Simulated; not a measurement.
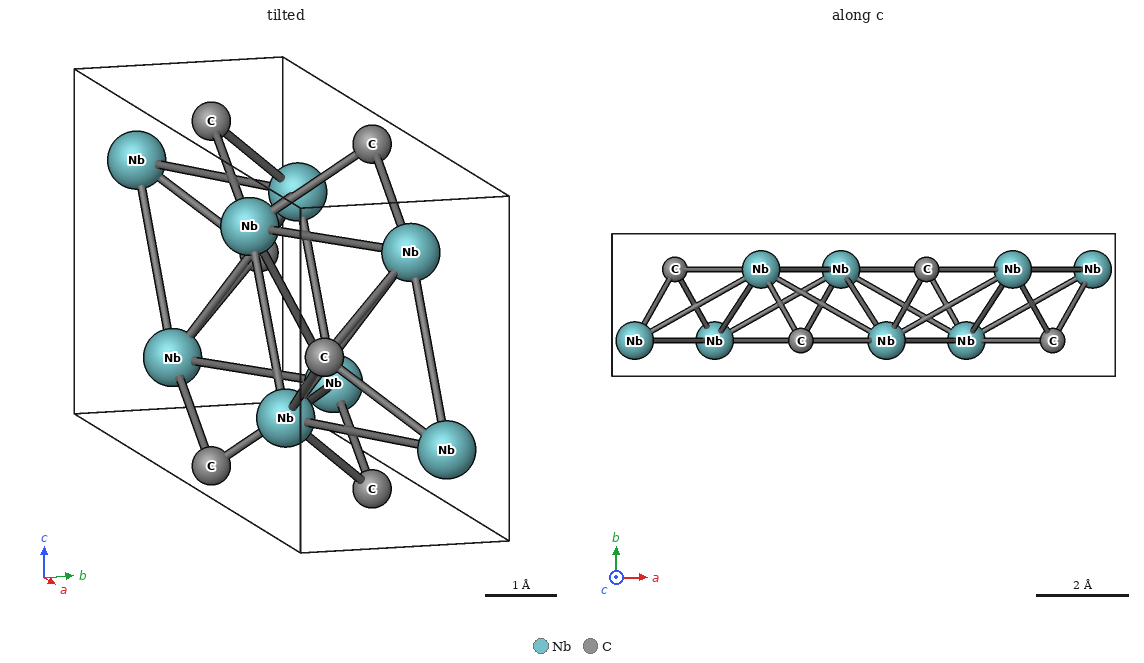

An orthographic ball-and-stick view of the structure, slightly off an axis and along the c axis. The lines enclose the conventional unit cell; boundary atoms appear with their images.

Nb2C, space group Pnma (No. 62), a = 10.965 Å, b = 3.100 Å, c = 4.989 Å, α = 90.00°, β = 90.00°, γ = 90.00°. Source of the structure: a structure listed in the Materials Project. Earlier steps of the study may have refined or changed the cell and positions. It was the input of a calculation with the program.

This one geometry was computed with an electronic-structure code (DFT, plane waves, PAW) at three levels of theory: PBE, r2SCAN and LDA.

Question: Which level gives the highest pressure at this volume, and what does that say about its equilibrium volume?

Answer: Highest: PBE (0.0 GPa), which points to the largest equilibrium volume. Lowest, with the smallest volume: LDA (-10.3 GPa). Levels within 0.5 GPa of each other can't be told apart.

Question: How does the band gap change with the level of theory?

Answer: All levels give a metal.

Question: Collect the results in a table.

Answer:
| level | cutoff (eV) | k-mesh of the run's cell | gap (eV) | pressure (GPa) |
| --- | --- | --- | --- | --- |
| PBE | 420 | 4×12×8 | metal | 0.0 |
| r2SCAN | 500 | 4×12×8 | metal | -0.8 |
| LDA | 420 | 4×12×8 | metal | -10.3 |

Gaps are taken on the k-mesh, the band path or extra points of each run.

Wall-clock times with 12 atoms in the input: LDA single point, 4.6 min; PBE single point, 4.7 min; r2SCAN single point, 7.5 min. They ran on one thread of Arm Neoverse V2. Launch command: `dft run input.yaml --threads 1 --pin off --max-ram 2560MiB --backend cpu --events-out ev --progress --plain --runs-dir out`. The times give a sense of scale, and aren't a controlled comparison. The hosts were shared with other jobs. The program was a development build.
